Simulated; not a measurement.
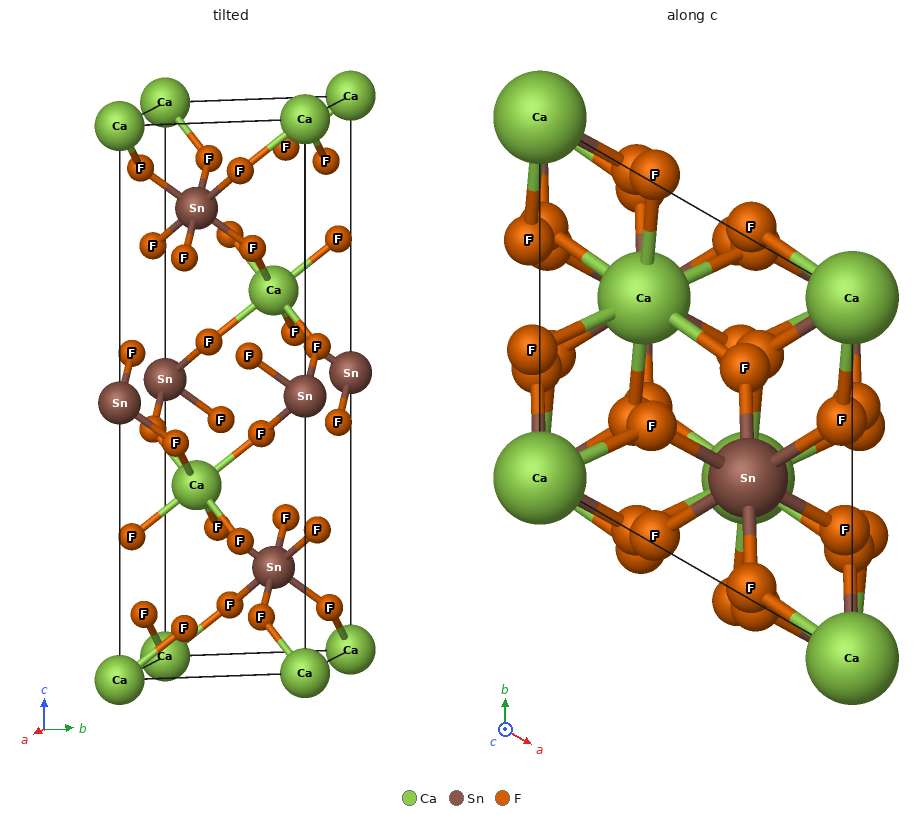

View slightly off an axis and along the c axis, drawn as a ball-and-stick model. Lines trace the edges of the conventional unit cell.

Bonds shown: Ca–F up to 2.83 Å, F–Sn up to 2.48 Å (cut-off distances).

Question: Work out the formula from the picture.

Answer: CaSnF$_{6}$. The cell holds 3 Ca, 3 Sn, 18 F, counting shared atoms by their share.

Question: Which atoms are bonded to F?

Answer: One Sn and one Ca in a bent arrangement.

Question: What lies around Ca?

Answer: Six F in an octahedral arrangement.

Question: Describe the bonded network.

Answer: With all bonds counted the structure is a three-dimensional framework. Leaving out the bonds to Ca, what remains is separate SnF6 groups.

The cell started as a structure listed in the Materials Project. The structure drawn was relaxed with DFT, r2SCAN+rVV10, plane waves, PAW.

The r2SCAN+rVV10 relaxation behind this (8 atoms in its input) took 95 s of wall time on 4 threads of Arm Neoverse V2, with a peak memory of 1.2 GiB. The host was shared with other jobs. The program was a development build.
